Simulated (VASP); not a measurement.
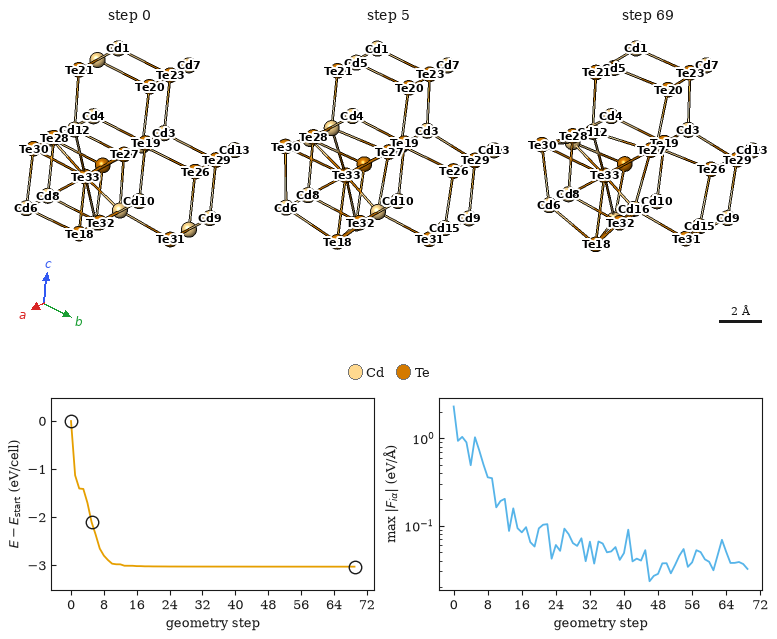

Frames of a relaxation of a defect cell of composition Cd16Te17, marked on the history of the run. Style: ball-and-stick. Shown: the atoms within 5.8 Å of the atom that moves most (axes of the cell of the calculation (origin shifted)), slightly off an axis.

The run lets the atoms move in a fixed cell.

Computed with VASP 6.6.1, Kohn-Sham DFT of a periodic cell, PBE, VASP PAW PBE potentials, recommended.

Input
```
ALGO = Normal
EDIFF = 1E-6
EDIFFG = -0.025
ENCUT = 450
GGA = PE
IBRION = 2
ICORELEVEL = 1
ISIF = 2
ISMEAR = 0
ISYM = 0
LASPH = True
LCHARG = False
LREAL = Auto
LUSENCCL = False
LWAVE = False
NELECT = 296.0
NELM = 80
NSW = 70
PREC = Normal
SIGMA = 0.01
```

Launched with:
```bash
cat potpaw_PBE.64/Cd/POTCAR potpaw_PBE.64/Te/POTCAR > POTCAR
mpirun -np 1 vasp_std > vasp.out
```

Q: Describe the path.

A: The relaxation stopped without meeting its thresholds, so the last structure isn't shown to be converged. The atom that moves furthest is a Te atom (0.59 Å along [1 1 1]). By element the largest moves are Te 0.59 Å, Cd 0.48 Å. The lattice vectors keep their values. Near-neighbour distances that change, for instance: Te–Te 2.824 → 3.421 Å, Te–Te 2.864 → 3.427 Å, Te–Te 2.943 → 3.421 Å, Cd–Te 3.265 → 2.957 Å. Bond angles that change, for instance: Te–Cd–Te 110.1° → 138.4°, Te–Cd–Te 111.7° → 139.5°, Te–Cd–Te 112.6° → 138.5°. The energy falls by 3.025 eV per cell of the calculation in 69 geometry steps. Largest force component: 2.3 eV/Å at the start, 0.032 eV/Å at the end. It ran on 1 × NVIDIA H100 80GB with 1 thread of AMD EPYC 7R13 Processor (Zen 3), with other jobs on the host. From step 0 to 5: a Te atom moves most (0.41 Å), energy −2.097 eV per cell of the calculation. From step 5 to 69: Cd atoms move most (0.29 Å), energy −0.928 eV per cell of the calculation.

```
step  E − E(0), meV/atom  largest force component, eV/Å
   0                0.00                         2.3219
   1              -34.16                         0.9377
   2              -42.46                         1.0422
   3              -42.74                         0.9019
   4              -51.53                         0.4931
   5              -63.54                         1.0314
   6              -71.52                         0.7310
   7              -80.30                         0.5021
   8              -84.71                         0.3588
   9              -87.51                         0.3504
  10              -89.78                         0.1624
  13              -91.07                         0.0871
  16              -91.31                         0.0840
  19              -91.45                         0.0578
  22              -91.53                         0.1043
  26              -91.58                         0.0927
  29              -91.59                         0.0588
  32              -91.60                         0.0657
  35              -91.61                         0.0626
  38              -91.61                         0.0570
  41              -91.62                         0.0902
  44              -91.63                         0.0399
  47              -91.64                         0.0267
  50              -91.64                         0.0372
  53              -91.64                         0.0454
  57              -91.65                         0.0525
  60              -91.65                         0.0387
  63              -91.65                         0.0690
  66              -91.66                         0.0376
  69              -91.66                         0.0320
```

The PBE relaxation behind this (33 atoms in its input) lasted 1.9 h of wall time on one NVIDIA H100 GPU, with one MPI rank of AMD EPYC 7R13 (Zen 3). The machine and GPU were shared with other jobs.
